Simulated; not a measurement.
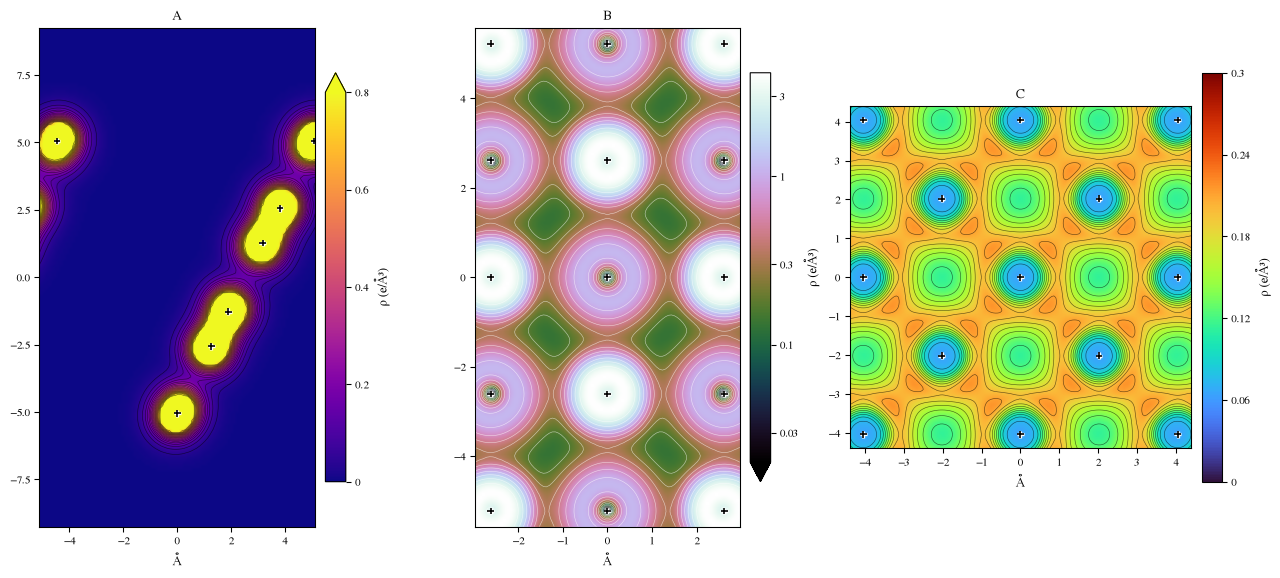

The valence pseudo-density of 3 systems, each on a plane through atoms (crosses mark nuclei in the plane).

Method: DFT PBE, scalar-relativistic, plane waves, PAW.

System 1: ZrS, the (010) plane of the conventional cell. Space group Fm-3m.

System 2: Al, the (100) plane of the conventional cell. Space group Fm-3m; computed without spin polarisation.

```cif
data_structure
_symmetry_space_group_name_H-M 'P 1'
_symmetry_Int_Tables_number 1
_cell_length_a 4.0406
_cell_length_b 4.0406
_cell_length_c 4.0406
_cell_angle_alpha 90.000
_cell_angle_beta 90.000
_cell_angle_gamma 90.000
_cell_volume 65.97
loop_
_atom_site_label
_atom_site_type_symbol
_atom_site_fract_x
_atom_site_fract_y
_atom_site_fract_z
_atom_site_occupancy
Al1 Al 0.00000 0.00000 0.00000 1
Al2 Al 0.50000 0.50000 0.00000 1
Al3 Al 0.50000 0.00000 0.50000 1
Al4 Al 0.00000 0.50000 0.50000 1
```

System 3: C (slab), the (100) plane of the calculation cell, a cut from vacuum to vacuum. 

```
C
1.0
     2.46635    0.00000    0.00000
     0.00000    9.53228    0.00000
     0.00000    0.00000   25.18363
C
12
Direct
  0.00000 0.13566 0.29945
  0.50000 0.16500 0.32139
  0.50000 0.23471 0.37373
  0.00000 0.26754 0.39848
  0.00000 0.33500 0.44947
  0.50000 0.36813 0.47456
  0.50000 0.43526 0.52543
  0.00000 0.46838 0.55053
  0.00000 0.53581 0.60152
  0.50000 0.56863 0.62627
  0.50000 0.63829 0.67862
  0.00000 0.66761 0.70056
```

Question: Which map belongs to which system?

Answer: Panel A is system 3, C: the plane holds C. C–C (1.44 Å): the density is about 2 e/Å³ at the midpoint. Panel B is system 1, ZrS: the plane holds Zr and S. Zr–S (2.61 Å): the density is about 0.34 e/Å³ at the midpoint. Panel C is system 2, Al: the plane holds Al. Al–Al (2.86 Å): ρ at the midpoint is about 0.2 e/Å³.

Wall time of the runs: PBE cell relaxation (2 runs), 2.4 to 16 s each on 1 to 2 threads of Arm Neoverse V1; PBE relaxation (12 atoms), 5.7 min on one thread of AMD EPYC 7R43 (Zen 3). Launch command of the longest: `dft run input.yaml --threads 1 --pin off --max-ram 2560MiB --backend cpu --events-out ev --progress --plain --runs-dir out`. This isn't a like-for-like benchmark. The hosts were shared, and the program was a development build.
